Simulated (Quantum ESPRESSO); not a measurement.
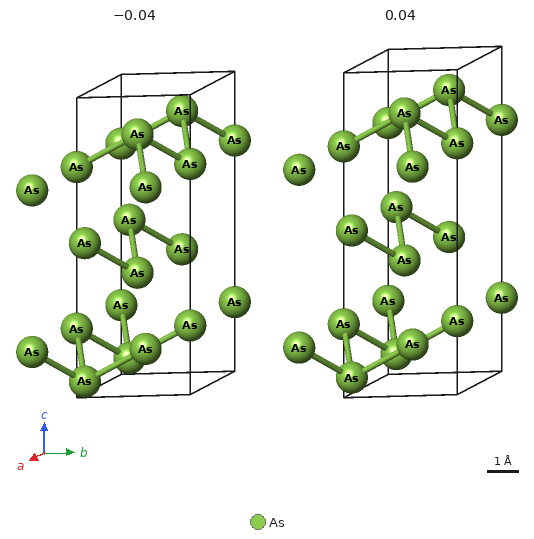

Crystalline As (set up in R-3m), held at several strains, with the atoms relaxed (per unit of the tabulated number the cell is strained by 1.0 along c). The picture shows the first and the last member. The picture is a ball-and-stick view of the conventional cell (3 times the calculation's cell), repeated 2 × 1 × 1 with one cell outlined, seen slightly off an axis. Lengths and directions refer to the drawn axes.

Computed with Quantum ESPRESSO 7.5: PBEsol, GBRV 1.5 PBEsol. Settings: plane-wave cutoff 612.3 eV; k-point mesh 9 × 9 × 9; occupations fermi-dirac; smearing width 0.05 eV; no spin polarisation.

```tsv
strain	energy (meV/atom)
−0.04	−3.72
−0.02	−3.16
−0.01	?
0	0.00
0.01	2.33
0.02	5.09
0.04	11.71
```

Estimate the missing row from the others, and compare with the calculation.

Answer. A parabola through three neighbouring rows (−0.02, 0, 0.01) gives, with Lagrange weights, (0.3333)(−3.16) + (1.0000)(0.00) + (−0.3333)(2.33) = −1.83 meV/atom. The calculation gives −1.85 meV/atom. The estimate is 0.02 meV/atom too high. The lowest tabulated energy lies at −0.04, so the unstrained cell isn't a minimum along this strain at this level. From the first member to the last: As–As 2.528 → 2.535 Å.

The whole series:

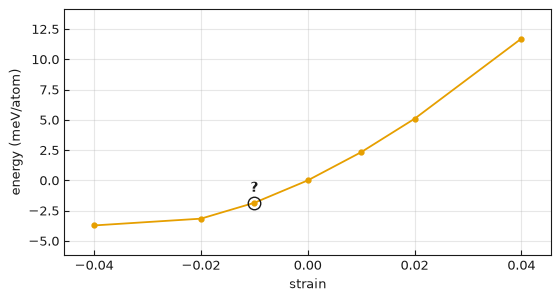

Whether another phase lies lower wasn't checked.

Timing: 7 timed runs behind this (PBEsol relaxation; inputs of 2 atoms) took 52 to 61 s of wall time each (median 57 s), on 2 MPI ranks of Arm Neoverse V1. Launch command: `OMP_NUM_THREADS=1 mpirun -n 2 pw.x -nk 2 -in pw.in > pw.out`. The hosts were shared, so the times are rough.
